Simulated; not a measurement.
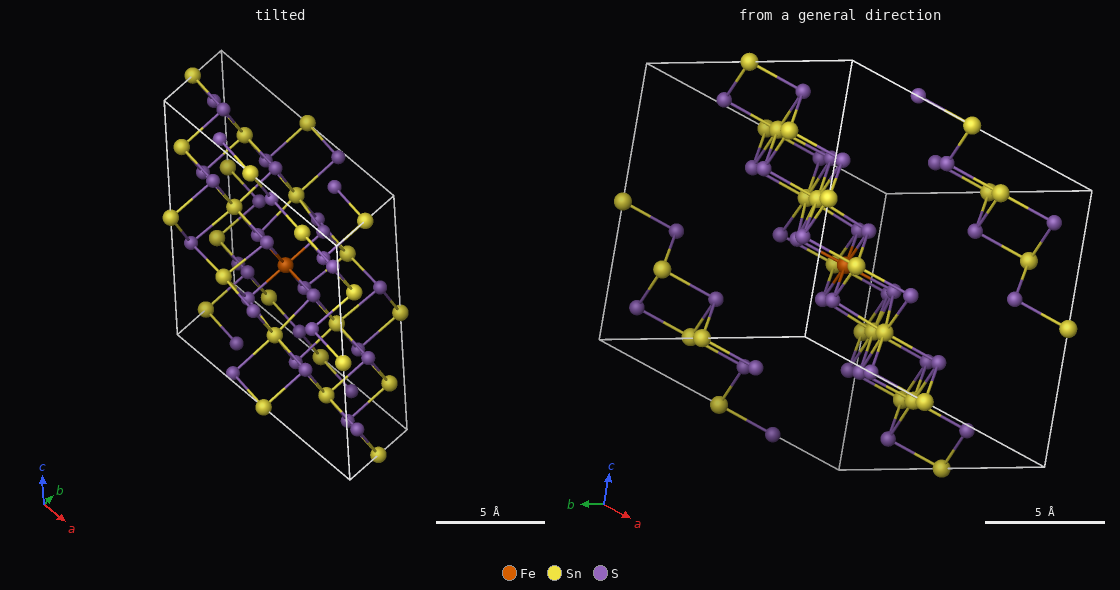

A ball-and-stick rendering, viewed slightly off an axis and from a general direction. The lines enclose the supercell; boundary atoms appear with their images. The host is SnS2, in a cell of 48 sites, and the cell carries a charge of -1.

What imperfection does the supercell contain?

Iron on a tin site (a substitutional impurity). It is bonded to six S in an octahedral arrangement at about 2.3 Å.

Computed with DFT PBE, scalar-relativistic, plane waves, PAW. Settings: plane waves to 420 eV, k-point mesh 2×2×2, Gaussian smearing of 0.01 eV, collinear spins.

Is there a net spin in the supercell?

Yes, 1.0 μB in the cell.

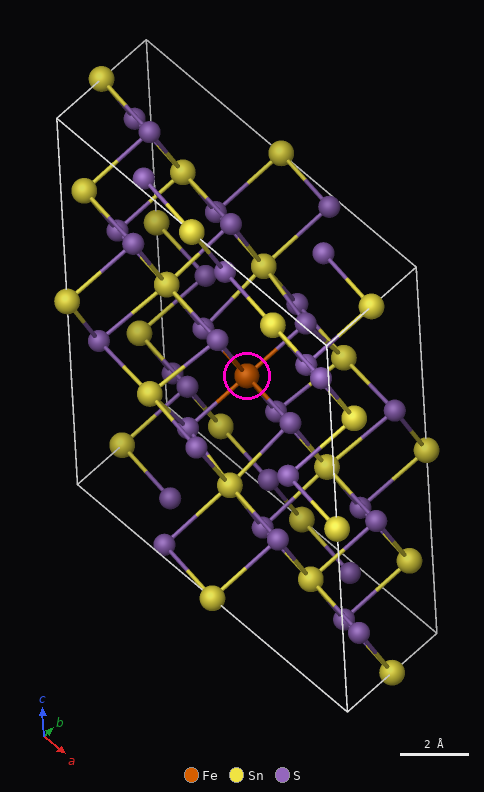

The same cell with a ring at the defect's site.

The atoms were relaxed in the host's cell with DFT PBE, scalar-relativistic, plane waves, PAW.
